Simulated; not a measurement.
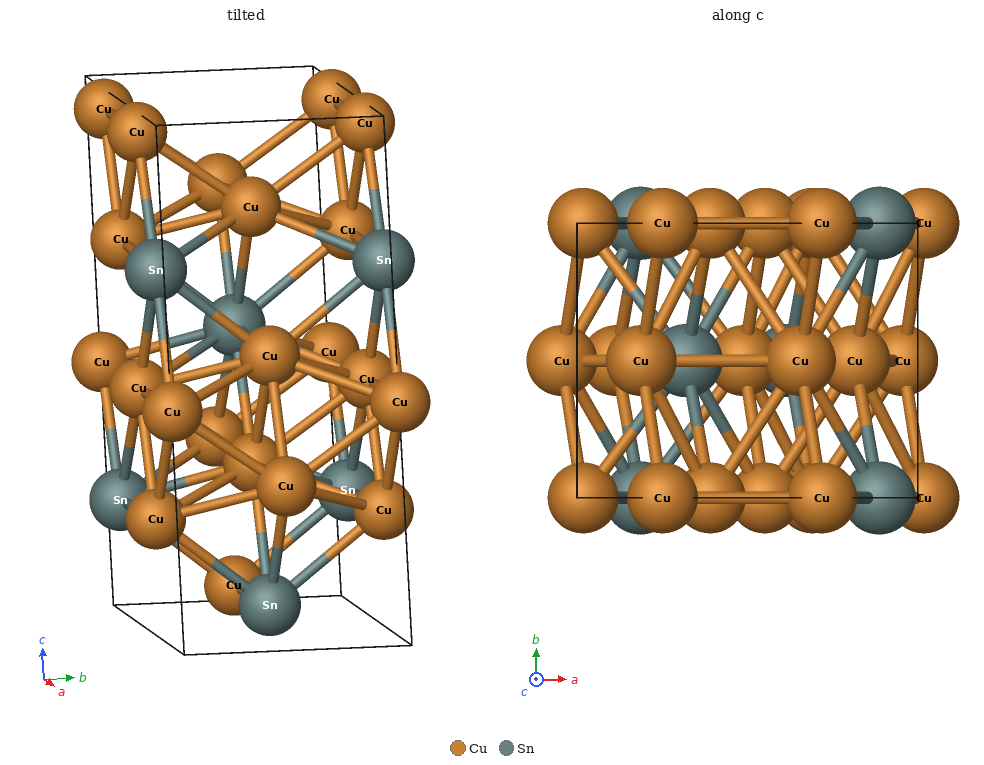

An orthographic ball-and-stick view of the structure, slightly off an axis and along the c axis. The frame is the conventional unit cell; atoms at its boundary are shown with their periodic copies.

Cell dimensions are a = 5.561 Å, b = 4.367 Å, c = 9.886 Å, α = 90.00°, β = 103.00°, γ = 90.00°.

Bonds shown: Cu–Cu up to 2.91 Å, Cu–Sn up to 3.09 Å (cut-off distances).

**What is the formula unit?**

Cu$_{3}$Sn. The cell holds 12 Cu, 4 Sn, counting shared atoms by their share.

**Which space group does it belong to?**

Pm (No. 6).

The structure comes from a structure listed in the Materials Project. The cell was then strained or its atoms displaced on purpose. An electronic-structure calculation with the program was run on it.

At this level of theory the cell isn't at rest (force components up to 2.0 eV/Å), so its distances can differ from those at equilibrium, the more so the softer the solid.

Time and hardware: the PBE single point behind this (16 atoms in its input) took 3.6 min on 2 threads of Arm Neoverse V2, with a peak memory of 2.2 GiB. The host was shared, so the time is rough. The program was a development build.
